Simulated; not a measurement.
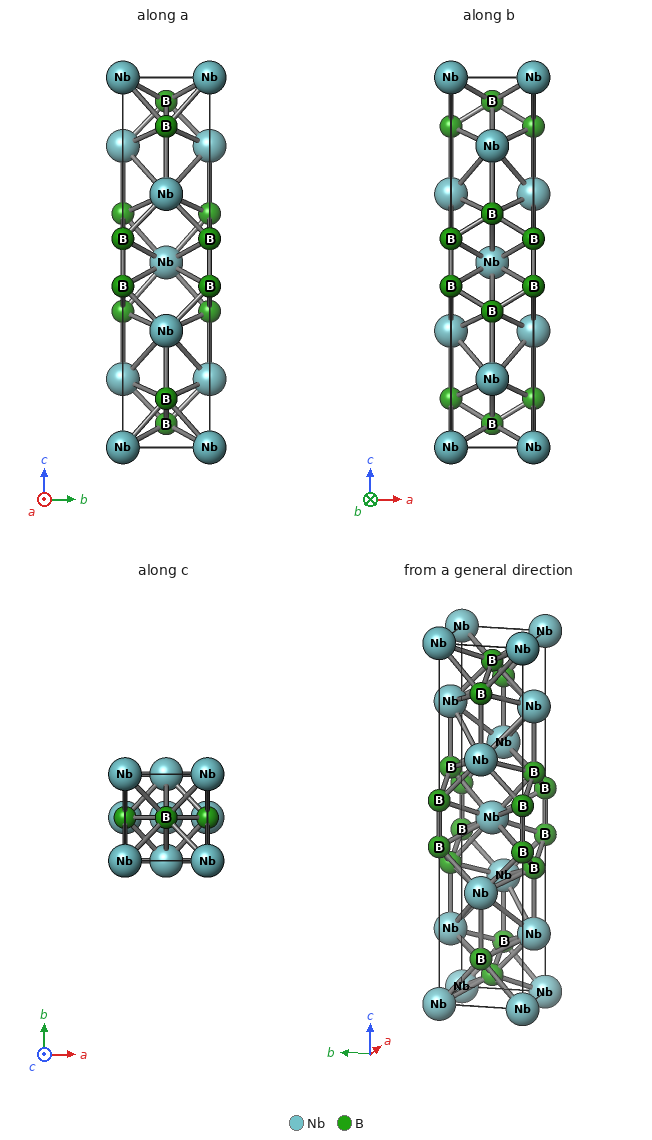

Crystal structure, ball-and-stick style, seen along the a axis, along the b axis, along the c axis and from a general direction. The wireframe shows the conventional unit cell.

The lattice constants are a = 3.148 Å, b = 3.309 Å, c = 14.124 Å, α = 90.00°, β = 90.00°, γ = 90.00°.

Bonds shown: B–B up to 1.95 Å, B–Nb up to 3.01 Å, Nb–Nb up to 3.02 Å (cut-off distances).

> What composition does the cell have?

Nb₃B₄. The cell holds 6 Nb, 8 B, counting shared atoms by their share.

> What are the crystal system and the lattice centring?

Body-centred orthorhombic.

> Give the space group.

Immm (No. 71), with Nb on 4j, Nb on 2a, B on 4i and B on 4j.

The cell started as a structure as deposited in the Crystallography Open Database. A relaxation with DFT PBE, scalar-relativistic, plane waves, PAW gave the geometry drawn.

Timing: the PBE cell relaxation behind this (7 atoms in its input) took 16 min on one thread of Intel Xeon at 2.5 GHz (Skylake/Cascade Lake), with a peak memory of 1.3 GiB. The host was shared, so the time is rough. The program was a development build.
